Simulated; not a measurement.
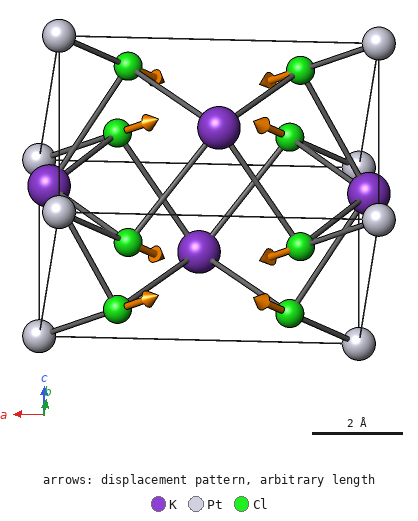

Lattice vibrations of solid K₂PtCl₄, space group P4/mmm (No. 123), at the zone centre. The optical levels lie at 67 (×2), 72, 75 (×2), 86, 87, 95 (×2), 108, 149, 173 (×2), 180, 292, 304 (×2), 316 cm⁻¹. One mode is drawn. Displacements are drawn as orange arrows; their common scale and sign are arbitrary. A ball-and-stick model of the cell of the calculation, seen from a free direction.

Method: DFT PBE, scalar-relativistic, plane waves, PAW. Set-up: plane-wave cutoff 420 eV; k-point mesh 4 × 4 × 6; occupations gaussian; smearing width 0.05 eV; no spin polarisation.

Frequencies are those without the non-analytic (LO–TO) term.

> Which of these frequencies is the drawn mode's?

The level at 316 cm⁻¹. This is the A₁g mode, the highest optical level, Raman-active by symmetry. The K and Pt atoms stay at rest; atoms of one kind move against one another, with no net shift of their sublattice; it stretches short Cl–Pt bonds (2.33 Å).

The PBE phonon run behind this took 30 s of wall time on 2 threads of Intel Xeon 6975P-C (Granite Rapids), with a peak memory of 0.73 GiB. Launch command: `dft run input.yaml --threads 2 --pin off --max-ram 5120MiB --backend cpu --events-out ev --progress --plain --runs-dir out`. The host was shared, and the program was a development build.
